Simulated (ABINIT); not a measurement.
**Dielectric calculation, with input and output: BaTiO₃ (part 1 of 3)**

BaTiO₃ (Pm-3m, 5 atoms in the cell), computed with Kohn-Sham DFT of a periodic cell, PBE, JTH PAW PBE v2.0, no spin polarisation (ABINIT 10.8.3).

The structure derives from an entry of the Crystallography Open Database.

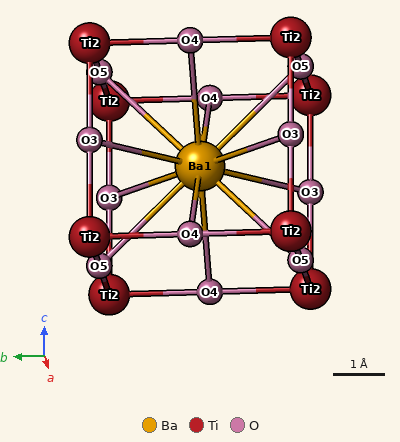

*The input geometry (ball-and-stick view of the cell of the calculation, seen at an oblique angle; atoms are numbered from 1 in the order of the input). An atom can appear more than once, as a periodic image.*

## Key numbers

```csv
quantity,value
outcome,converged
space group (tolerance 0.01 Å),Pm-3m (221)
electrons treated,40
free energy,−3626.1462 eV
Fermi energy,4.057 eV
pressure,2.38 GPa
largest force (length of the vector),under 0.001 eV/Å
"ε∞ (xx, yy, zz)","6.67, 6.67, 6.67"
Born charges (mean of the diagonal),Ti2 (7.36 e); all 3 O atoms (−3.37 e); Ba1 (2.74 e)
hardware,"4 threads of Arm Neoverse V1, 24 GiB of memory available, shared host"
wall time,3.8 min (CPU time 15 min)
peak memory,1.1 GiB
```

## Remarks

Points of doubt noted for this run: jth ba apart from other sets.

## Input file
```
# Datasets
ndtset 3

# Pseudopotentials
pp_dirpath "./"
pseudos "Ba.GGA_PBE-JTH.xml, Ti.GGA_PBE-JTH.xml, O.GGA_PBE-JTH.xml"

# Structure
acell 3*1.0
rprim
     7.5702428553     0.0000000000     0.0000000000
     0.0000000000     7.5702428553     0.0000000000
     0.0000000000     0.0000000000     7.5702428553
ntypat 3
znucl 56 22 8
natom 5
typat 1 2 3 3 3
xred
            1/2            1/2            1/2
            0.0            0.0            0.0
            0.0            0.0            1/2
            0.0            1/2            0.0
            1/2            0.0            0.0

# Plane-wave basis
ecut 517.016339 eV
pawecutdg 38.0
pawxcdev 0

# k points
ngkpt 6 6 6
nshiftk 1
shiftk 0.5 0.5 0.5

# Exchange and correlation
ixc 11

# Bands and occupations
nband 20
occopt 1

# SCF cycle
nstep 80
diemac 6.0

# Output
prteig 0
prtebands 0
prtwf 0
prtden 0
prtpot 0

# Dataset 1: ground state
kptopt1 1
tolvrs1 1.0e-11
prtwf1 1
tolwfr1 1.0e-15

# Dataset 2: derivatives of the wave functions by k
iscf2 -3
rfelfd2 2
rfdir2 1 1 1
getwfk2 1
kptopt2 2
nqpt2 1
qpt2 0.0 0.0 0.0
tolwfr2 1.0e-18
prtwf2 1

# Dataset 3: response at q = 0 to electric field
rfelfd3 3
rfdir3 1 1 1
getwfk3 1
getddk3 2
kptopt3 2
nqpt3 1
qpt3 0.0 0.0 0.0
tolvrs3 1.0e-8
```

## File mrgddb.in
```
merged_DDB
BaTiO3
2
runo_DS1_DDB
runo_DS3_DDB
```

## File anaddb.abi
```
ddb_filepath "merged_DDB"
output_file "anaddb.abo"
outdata_prefix "ana"
asr 2
chneut 1
dipdip 1
dieflag 2
enunit 0
```

Launched with:
```bash
mpirun --bind-to none -np 4 abinit run.abi > log 2>&1
mrgddb < mrgddb.in > mrgddb.log 2>&1
anaddb anaddb.abi > anaddb.log 2>&1
```

## The program's output
```
.Version 10.8.3 of ABINIT
 DATASET    1 : space group Pm -3 m (#221); Bravais cP (primitive cubic)
================================================================================
 Values of the parameters that define the memory need for DATASET  1.
     intxc =       0    ionmov =       0      iscf =      17    lmnmax =      18
     lnmax =       6     mgfft =      30  mpssoang =       3    mqgrid =    3001
     natom =       5  nloc_mem =       2    nspden =       1   nspinor =       1
    nsppol =       1      nsym =      48    n1xccc =       1    ntypat =       3
    occopt =       1   xclevel =       2
       mpw =        1737          nfft =       27000          nkpt =          10
Pmy_natom=         2
 PAW method is used; the additional fine FFT grid is defined by:
   mgfftf=        45    nfftf =     91125
================================================================================
================================================================================

 DATASET    2 : space group Pm -3 m (#221); Bravais cP (primitive cubic)
================================================================================
 Values of the parameters that define the memory need for DATASET  2 (RF).
     intxc =       0      iscf =      -3    lmnmax =      18     lnmax =       6
     mgfft =      30  mpssoang =       3    mqgrid =    3001     natom =       5
  nloc_mem =       2    nspden =       1   nspinor =       1    nsppol =       1
      nsym =      48    n1xccc =       1    ntypat =       3    occopt =       1
   xclevel =       2
      nfft =       27000          nkpt =         108
Pmy_natom=         2
================================================================================
================================================================================

 DATASET    3 : space group Pm -3 m (#221); Bravais cP (primitive cubic)
================================================================================
 Values of the parameters that define the memory need for DATASET  3 (RF).
     intxc =       0      iscf =       7    lmnmax =      18     lnmax =       6
     mgfft =      30  mpssoang =       3    mqgrid =    3001     natom =       5
  nloc_mem =       2    nspden =       1   nspinor =       1    nsppol =       1
      nsym =      48    n1xccc =       1    ntypat =       3    occopt =       1
   xclevel =       2
      nfft =       27000          nkpt =         108
Pmy_natom=         2
================================================================================
================================================================================

--------------------------------------------------------------------------------
------------- Echo of variables that govern the present computation ------------
--------------------------------------------------------------------------------
 -outvars: echo values of preprocessed input variables --------
            acell      1.0000000000E+00  1.0000000000E+00  1.0000000000E+00 Bohr
              amu      1.37327000E+02  4.78800000E+01  1.59994000E+01
           diemac      6.00000000E+00
             ecut      1.90000000E+01 Hartree
           getddk1          0
           getddk2          0
           getddk3          2
           getwfk1          0
           getwfk2          1
           getwfk3          1
             iscf1         17
             iscf2         -3
             iscf3          7
              ixc          11
           jdtset        1    2    3
                       outvar_i_n : Printing only first  50 k-points.
           kptopt1          1
           kptopt2          2
           kptopt3          2
         kptrlatt        6    0    0      0    6    0      0    0    6
          kptrlen      4.54214571E+01
            natom           5
            nband1         20
            nband2         20
            nband3         20
           ndtset           3
            ngfft          30      30      30
          ngfftdg          45      45      45
             nkpt1         10
             nkpt2        108
             nkpt3        108
             nqpt1          0
             nqpt2          1
             nqpt3          1
            nstep          80
             nsym          48
           ntypat           3
        optdriver1          0
        optdriver2          1
        optdriver3          1
        pawecutdg      3.80000000E+01 Hartree
         pawxcdev           0
           prtden           0
        prtebands           0
           prteig           0
            prtwf1          1
            prtwf2          1
            prtwf3          0
           rfelfd1          0
           rfelfd2          2
           rfelfd3          3
            rprim      7.5702428553E+00  0.0000000000E+00  0.0000000000E+00
                       0.0000000000E+00  7.5702428553E+00  0.0000000000E+00
                       0.0000000000E+00  0.0000000000E+00  7.5702428553E+00
           shiftk      5.00000000E-01  5.00000000E-01  5.00000000E-01
          spgroup         221
           tolvrs1     1.00000000E-11
           tolvrs2     0.00000000E+00
           tolvrs3     1.00000000E-08
           tolwfr1     1.00000000E-15
           tolwfr2     1.00000000E-18
           tolwfr3     0.00000000E+00
            typat      1  2  3  3  3
           useylm           1
                       outvars : Printing only first  50 k-points.
           xangst      2.0029999987E+00  2.0029999987E+00  2.0029999987E+00
                       0.0000000000E+00  0.0000000000E+00  0.0000000000E+00
                       0.0000000000E+00  0.0000000000E+00  2.0029999987E+00
                       0.0000000000E+00  2.0029999987E+00  0.0000000000E+00
                       2.0029999987E+00  0.0000000000E+00  0.0000000000E+00
            xcart      3.7851214276E+00  3.7851214276E+00  3.7851214276E+00
                       0.0000000000E+00  0.0000000000E+00  0.0000000000E+00
                       0.0000000000E+00  0.0000000000E+00  3.7851214276E+00
                       0.0000000000E+00  3.7851214276E+00  0.0000000000E+00
                       3.7851214276E+00  0.0000000000E+00  0.0000000000E+00
             xred      5.0000000000E-01  5.0000000000E-01  5.0000000000E-01
                       0.0000000000E+00  0.0000000000E+00  0.0000000000E+00
                       0.0000000000E+00  0.0000000000E+00  5.0000000000E-01
                       0.0000000000E+00  5.0000000000E-01  0.0000000000E+00
                       5.0000000000E-01  0.0000000000E+00  0.0000000000E+00
            znucl       56.00000   22.00000    8.00000

================================================================================

 chkinp: Checking input parameters for consistency, jdtset=   1.

 chkinp: Checking input parameters for consistency, jdtset=   2.

 chkinp: Checking input parameters for consistency, jdtset=   3.

================================================================================
== DATASET  1 ==================================================================

--- !DatasetInfo
iteration_state: {dtset: 1, }
dimensions: {natom: 5, nkpt: 10, mband: 20, nsppol: 1, nspinor: 1, nspden: 1, mpw: 1737, }
cutoff_energies: {ecut:  19.0, pawecutdg:  38.0, }
electrons: {nelect:   4.00000000E+01, charge:   0.00000000E+00, occopt:   1.00000000E+00, tsmear:   1.00000000E-02, }
meta: {optdriver: 0, ionmov: 0, optcell: 0, iscf: 17, paral_kgb: 0, }
...

 Exchange-correlation functional for the present dataset will be:
  GGA: Perdew-Burke-Ernzerhof functional - ixc=11
  J.P.Perdew, K.Burke, M.Ernzerhof, PRL 77, 3865 (1996)

 Real(R)+Recip(G) space primitive vectors, cartesian coordinates (Bohr,Bohr^-1):
 R(1)=  7.5702429  0.0000000  0.0000000  G(1)=  0.1320962  0.0000000  0.0000000
 R(2)=  0.0000000  7.5702429  0.0000000  G(2)=  0.0000000  0.1320962  0.0000000
 R(3)=  0.0000000  0.0000000  7.5702429  G(3)=  0.0000000  0.0000000  0.1320962
 Unit cell volume ucvol=  4.3383984E+02 bohr^3
 Angles (23,13,12)=  9.00000000E+01  9.00000000E+01  9.00000000E+01 degrees

 Coarse grid specifications (used for wave-functions):

 getcut: wavevector=  0.0000  0.0000  0.0000  ngfft=  30  30  30
         ecut(hartree)=     19.000   => boxcut(ratio)=   2.01962

 Fine grid specifications (used for densities):

 getcut: wavevector=  0.0000  0.0000  0.0000  ngfft=  45  45  45
         ecut(hartree)=     38.000   => boxcut(ratio)=   2.09453

--- Pseudopotential description ------------------------------------------------
- pspini: atom type   1  psp file is ./Ba.GGA_PBE-JTH.xml
 Pseudopotential format is: paw10
 basis_size (lnmax)=  6 (lmn_size= 18), orbitals=   0   0   1   1   2   2
 Spheres core radius: rc_sph= 2.31518568
 Shapefunction is SIN type: shapef(r)=[sin(pi*r/rshp)/(pi*r/rshp)]**2
 Radius for shape functions =  1.90897922
 Compensation charge density is not taken into account in XC energy/potential

- pspini: atom type   2  psp file is ./Ti.GGA_PBE-JTH.xml
 Pseudopotential format is: paw10
 basis_size (lnmax)=  6 (lmn_size= 18), orbitals=   0   0   1   1   2   2
 Spheres core radius: rc_sph= 2.30802695
 Shapefunction is BESSEL type: shapef(r,l)=aa(1,l)*jl(q(1,l)*r)+aa(2,l)*jl(q(2,l)*r)
 Radius for shape functions =  2.01037111
 Compensation charge density is not taken into account in XC energy/potential

- pspini: atom type   3  psp file is ./O.GGA_PBE-JTH.xml
 Pseudopotential format is: paw10
 basis_size (lnmax)=  4 (lmn_size=  8), orbitals=   0   0   1   1
 Spheres core radius: rc_sph= 1.41465230
 Shapefunction is SIN type: shapef(r)=[sin(pi*r/rshp)/(pi*r/rshp)]**2
 Radius for shape functions =  1.20231231
 Compensation charge density is not taken into account in XC energy/potential

   4.03830477E+03                                ecore*ucvol(ha*bohr**3)
--------------------------------------------------------------------------------

================================================================================

--- !BeginCycle
iteration_state: {dtset: 1, }
solver: {iscf: 17, nstep: 80, nline: 4, wfoptalg: 10, }
tolerances: {tolwfr: 1.00E-15, tolvrs: 1.00E-11, }
...

     iter   Etot(hartree)      deltaE(h)  residm     nres2
 ETOT  1  -128.95265132486    -1.290E+02 2.965E+00 9.650E+00
 ETOT  2  -133.81375235623    -4.861E+00 7.649E-01 1.597E+02
 ETOT  3  -133.56999114823     2.438E-01 2.279E-02 8.867E+01
 ETOT  4  -133.38273565550     1.873E-01 1.414E-03 3.834E+01
 ETOT  5  -133.27579074053     1.069E-01 1.856E-03 6.501E+00
 ETOT  6  -133.25932787666     1.646E-02 2.952E-04 2.538E-01
 ETOT  7  -133.25904820929     2.797E-04 6.396E-05 2.582E-01
 ETOT  8  -133.25914116171    -9.295E-05 2.226E-04 1.626E-01
 ETOT  9  -133.25852105231     6.201E-04 1.071E-04 5.814E-02
 ETOT 10  -133.25841763531     1.034E-04 3.975E-06 2.037E-03
 ETOT 11  -133.25841962563    -1.990E-06 1.275E-06 1.251E-03
 ETOT 12  -133.25841545987     4.166E-06 3.808E-07 1.789E-05
 ETOT 13  -133.25841561004    -1.502E-07 8.244E-09 3.639E-06
 ETOT 14  -133.25841559962     1.042E-08 6.562E-10 6.125E-07
 ETOT 15  -133.25841559993    -3.050E-10 2.633E-10 3.882E-07
 ETOT 16  -133.25841559902     9.064E-10 1.633E-10 1.391E-08
 ETOT 17  -133.25841559904    -2.004E-11 9.380E-13 4.513E-09
 ETOT 18  -133.25841559903     8.754E-12 5.056E-13 3.594E-10
 ETOT 19  -133.25841559903     1.165E-12 1.392E-13 5.789E-11
 ETOT 20  -133.25841559903     5.116E-13 6.148E-15 4.653E-12
 ETOT 21  -133.25841559903    -7.105E-13 9.768E-16 1.024E-12

 At SCF step   21  max residual=  9.77E-16 < tolwfr=  1.00E-15 AND nres2   =  1.02E-12 < tolvrs=  1.00E-11 =>converged.

 Cartesian components of stress tensor (hartree/bohr^3)
  sigma(1 1)= -8.09186328E-05  sigma(3 2)=  0.00000000E+00
  sigma(2 2)= -8.09186328E-05  sigma(3 1)=  0.00000000E+00
  sigma(3 3)= -8.09186328E-05  sigma(2 1)=  0.00000000E+00
```
